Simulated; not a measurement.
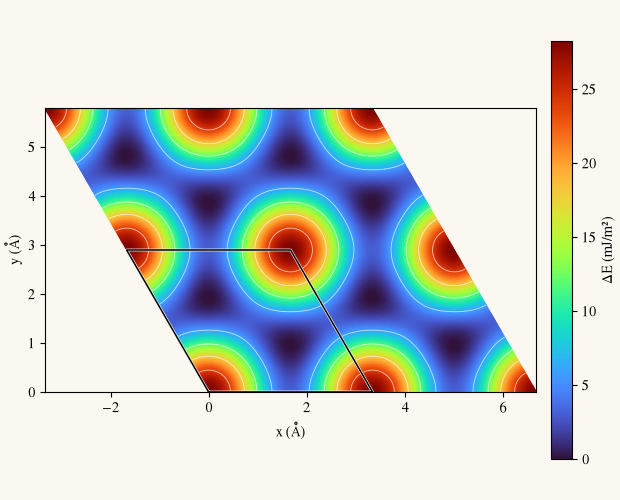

A bilayer of two TaS₂ sheets (1T type), the upper one turned by 180 degrees about the normal (6 atoms in the cell). The upper layer of a bilayer is slid over the lower one; relaxed at each slide: nothing; the origin of the map has S4 above S3; the distance between the facing planes is held at 3.54 Å. Places are given modulo a cell vector. The map is drawn in real space over the plane of the slide. Grid: 6 × 6 points; 7 points were computed and 29 follow by symmetry. Energies: mJ/m², counted from the lowest grid point. At a held distance the lowest stacking need not be the one that binds best once the distance relaxes. Theory: DFT PBE+D3(BJ), scalar-relativistic, plane waves, PAW. Settings: cutoff 420 eV, k-mesh 12×12×1, gaussian smearing 0.1 eV, no spin polarisation.

Drawn: a smooth colour map with a few white contour lines, the outline of one cell of the 2 × 2 shown. Between grid points the surface is interpolated.

The lowest grid point is at (2/6, 4/6) of the cell vectors; the map holds 2 wells of about this depth. The highest grid point, (0/6, 0/6) of the cell vectors, lies 28.2 mJ/m² above the lowest. On the interpolated surface the easiest way out of the lowest well to a well of about the same depth near (4/6, 2/6) of the cell vectors passes a barrier of about 3 mJ/m². Facing atoms of the upper layer at the lowest point: S above S of a deeper plane, the Ta behind them above S; at the highest: S above S, the Ta behind them above Ta.

The scan is repeated with relaxation at each point (the heights of all atoms); all else is set up alike. 

What does this change do to the map?

Answer. The lowest place stays at (2/6, 4/6) of the cell vectors. The span from the lowest to the highest grid point grows from 28.2 to 140.5 mJ/m². The easiest pass out of the lowest well goes from about 3 to about 26 mJ/m² on the interpolated surfaces. In the new map: facing atoms of the upper layer at the lowest point: S above S of a deeper plane, the Ta behind them above S; at the highest: S above S, the Ta behind them above Ta. The relaxed distance between the facing planes is 2.82 Å at the lowest and 3.29 Å at the highest point.

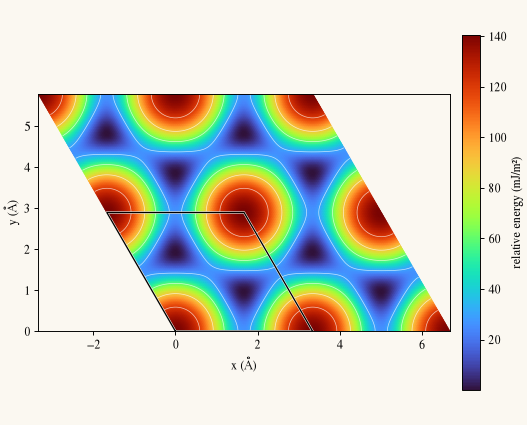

The map after the change, on a colour scale of its own. In the figure: a smooth colour map with a few white contour lines, the outline of one cell of the 2 × 2 shown. Between grid points the surface is interpolated.

Time and hardware: of two timed runs behind this (inputs of 6 atoms), the shorter took 2.4 min of wall time and the longer 14 min, on one thread of Intel Xeon Platinum 8259CL (Skylake/Cascade Lake) or Intel Xeon Platinum 8375C (Ice Lake). Launch command: `dft run input.yaml --threads 1 --pin off --max-ram 3072MiB --backend cpu --events-out ev --progress --plain --runs-dir out`. The hosts were shared, and the program was a development build.
